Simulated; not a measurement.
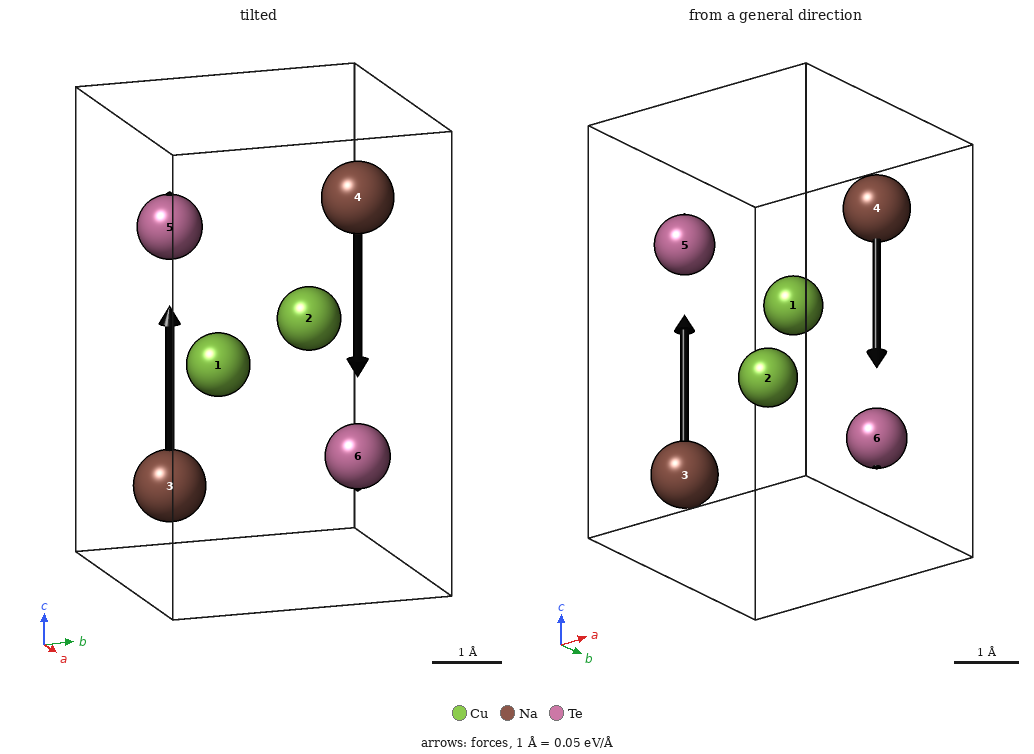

The image is a spheres-only drawing of a crystal, viewed slightly off an axis and from a general direction. The parallelepiped is the simulation cell. The arrows are the computed forces on the atoms.

System: NaCuTe. Calculation details: DFT, PAW plane waves, r2SCAN; wavefunction cutoff 500 eV, a 6×6×4 k-point grid, Fermi-Dirac smearing of 0.018 eV, no spin polarisation.

Question: Do the forces show a relaxed structure?

Answer: No. The atoms still feel forces of up to about 0.11 eV/Å, above a usual threshold of 0.01 to 0.03 eV/Å.

Question: Which atom feels the largest force?

Answer: Na3 and Na4, about 0.11 eV/Å.

About the cell: it is a structure as deposited in the Crystallography Open Database, scaled to 97.4 % of the listed volume, and it is unrelaxed. A calculation with the program used it as input.

Run time: the run behind this (6 atoms in its input) took 59 s of wall time on one thread (processor not recorded). The program was a development build.
